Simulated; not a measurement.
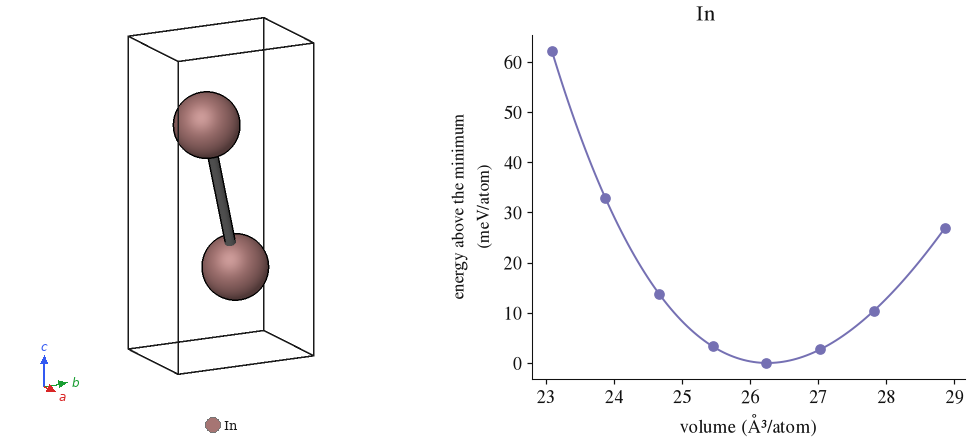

Plotted: energy above the minimum against volume for In, space group P6_3/mmc (No. 194). The conventional cell is drawn beside the plot.

Cell as given: a = 3.329 Å, b = 3.329 Å, c = 5.468 Å, α = 90.00°, β = 90.00°, γ = 120.00°; 2 atoms.

Calculation: third-order Birch-Murnaghan fit to density functional energies at scaled volumes of the given relaxed cell, shape and atoms relaxed at each volume (as far as symmetry leaves them free); energies count from the fitted minimum; plane waves with PAW datasets, Γ-centred k mesh. Level: PBE with D3(BJ), no spin polarisation.

| setting | value |
| --- | --- |
| wave cutoff | 420 eV |
| k mesh | 15×15×8 |
| occupations | Gaussian |
| smearing width | 0.1 eV |

Question: Give the fitted equation-of-state parameters.

Answer: A third-order Birch–Murnaghan fit gives V0 = 26.26 Å³/atom, B0 = 40.3 GPa and B′ = 5.0.

Question: Is there a gap?

Answer: No, the levels on the k mesh show a metal at every point.

Run times: 8 of the runs behind this (inputs of 2 atoms) needed 12 to 25 s of wall time each (median 13 s), on one thread of Intel Xeon Platinum 8259CL (Skylake/Cascade Lake). The hosts were shared, so the times are rough. The program was a development build.
